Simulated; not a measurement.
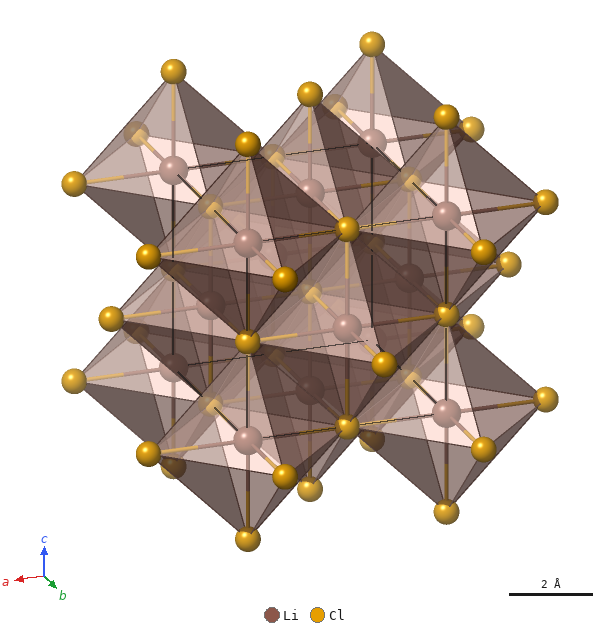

Polyhedral representation of a periodic structure, projected from a general direction. The lines enclose the conventional unit cell; boundary atoms appear with their images. A few atoms beyond the faces are included.

LiCl, space group Fm-3m (No. 225), a = 5.15 Å, b = 5.15 Å, c = 5.15 Å, α = 90.00°, β = 90.00°, γ = 90.00°.

The numbers come from DFT PBE, scalar-relativistic, plane waves, PAW, using wavefunction cutoff 420 eV, k-points about 0.29 Å⁻¹ apart, Gaussian smearing of 0.05 eV, no spin polarisation.

Q: Metal or not?

A: An insulator at this level, with a gap of 6.26 eV on the k-mesh (the true edges may lie between mesh points, so the gap can be somewhat smaller).

Q: What is the pressure at this volume?

A: The computed pressure is 0.0 GPa, close to zero.

The initial geometry was a structure based on an entry of the Crystallography Open Database. Earlier steps of the study may have refined or changed the cell and positions. The program was used for an electronic-structure calculation on it.

Timing: the PBE single point behind this (4 atoms in its input) took 1.1 s of wall time on 4 threads of Arm Neoverse V2, with a peak memory of 0.35 GiB. The host was shared, so the time is rough. The program was a development build.
